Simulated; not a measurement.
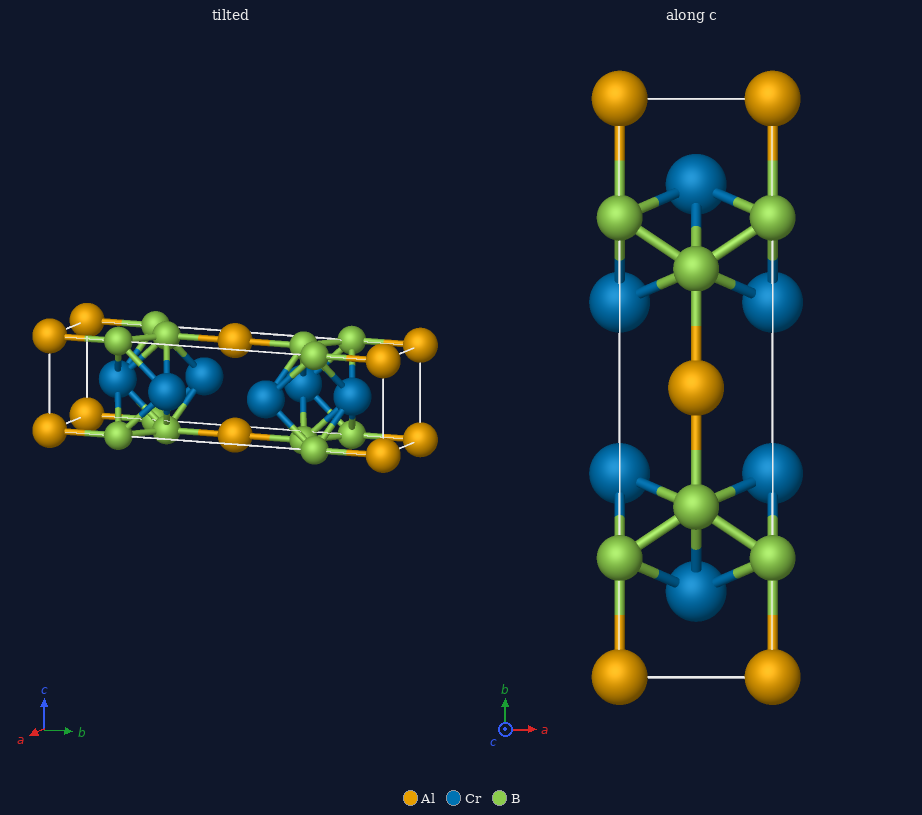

An orthographic ball-and-stick view of the structure, slightly off an axis and along the c axis. The parallelepiped is the conventional unit cell. Cell: a = 2.92 Å, b = 11.05 Å, c = 2.93 Å, α = 90.00°, β = 90.00°, γ = 90.00°.

The structure comes from a structure listed in the Materials Project. Earlier steps of the study may have refined or changed the cell and positions. It went into a calculation with the program.

Q: In words:

A: The structure is one of AlCr2B2. The atoms follow space group Cmmm (No. 65); the Bravais lattice is base-centred orthorhombic. The cell comprises 2 formula units: 2 Al, 4 Cr, 4 B. Each Al atom is coordinated by two B in a linear arrangement at about 2.3 Å. Each Cr atom is coordinated by six B at about 2.2 Å. B is linked to six Cr, two B and one Al (about 2.2 Å to Cr, 1.8 Å to B, 2.3 Å to Al). Not all metal-metal contacts are counted. The bonds build a three-dimensional framework.

Calculation details: DFT PBE, scalar-relativistic, plane waves, PAW; E_cut = 420 eV, k-points about 0.19 Å⁻¹ apart, Gaussian smearing of 0.1 eV, no spin polarisation (a spin-restricted run, not always the ground state).

Q: What does the calculation say: metal or gapped?

A: A metal: bands cross the Fermi level.

Q: How charged are the atoms, by the Bader scheme?

A: Al +1.48 e; Cr +0.35 e; B -1.08 e.

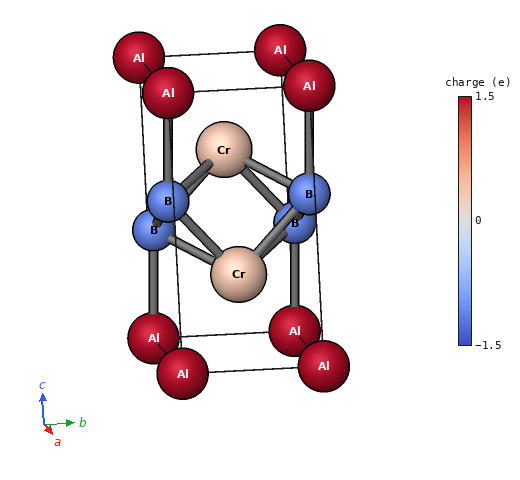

The atoms coloured by those charges. The run's cell of 5 atoms is drawn in a reduced setting, so axes and origin can differ from the first picture.

Q: Can this geometry be taken as optimised?

A: Yes. All forces vanish to within 0.01 eV/Å. The pressure is 0.0 GPa, close to zero.

Cost: the PBE single point behind this (5 atoms in its input) took 87 s of wall time on one thread of Intel Xeon 6975P-C (Granite Rapids). Command: `dft run input.yaml --threads 1 --pin off --max-ram 2560MiB --backend cpu --events-out ev --progress --plain --runs-dir out`. The host was shared with other jobs. The program was a development build.
